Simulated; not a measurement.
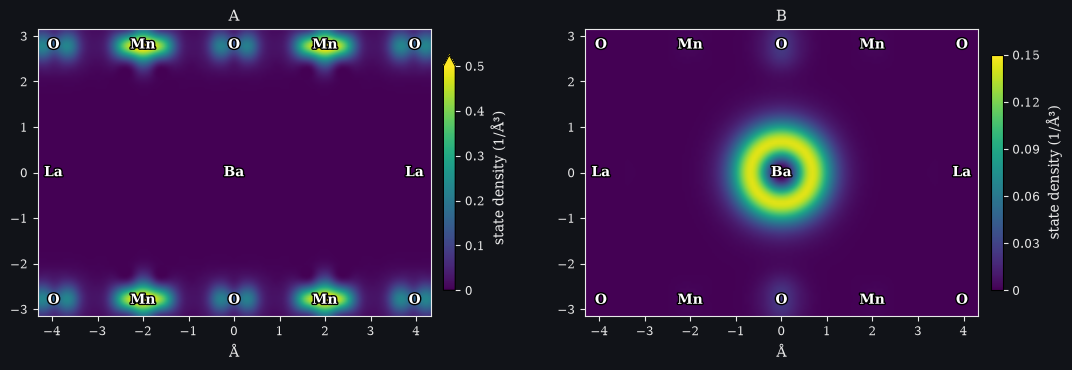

BaLaMn2O6: densities of the states in two energy windows, on the (110) plane of the conventional cell.

Space group P4/mmm; spin-polarised. Net moment 7.0 μB in the 10-atom cell of the calculation; other magnetic orders weren't tried. Effective Hubbard U: 3.9 eV on Mn d. The cell comes from a database of computed structures, not from a measurement.

Computed with DFT PBE+U, scalar-relativistic, plane waves, PAW.

Core electrons are frozen (PAW), so the fields are smoothed inside the atomic spheres.

```
Ba La Mn O
1.0
     3.96470    0.00000    0.00000
     0.00000    3.96470    0.00000
     0.00000    0.00000    7.93105
Ba La Mn O
1 1 2 6
Direct
  0.00000 0.00000 0.00000
  0.00000 0.00000 0.50000
  0.50000 0.50000 0.74785
  0.50000 0.50000 0.25215
  0.00000 0.50000 0.72827
  0.50000 0.00000 0.72827
  0.00000 0.50000 0.27173
  0.50000 0.00000 0.27173
  0.50000 0.50000 0.00000
  0.50000 0.50000 0.50000
```

### Match the panels to the energy ranges (zero at the Fermi level): −11.2 to −10.3 eV and −0.25 to +0.25 eV.

Panel A: −0.25 to +0.25 eV, the states at the Fermi level, mainly O 2p (55 %) and Mn 3d (40 %).
Panel B: −11.2 to −10.3 eV, a separate group of bands, mainly Ba 5p (90 %).
The characters are Löwdin shares on a minimal set of atomic orbitals.

Time and hardware: of two timed runs behind this (inputs of 10 atoms), the shorter needed 20 s of wall time and the longer 90 s, on 2 threads of Arm Neoverse V1. Launch command: `dft run input.yaml --threads 2 --pin off --max-ram 4096MiB --backend cpu --events-out ev --progress --plain --runs-dir out`. The hosts were shared with other jobs. The program was a development build.
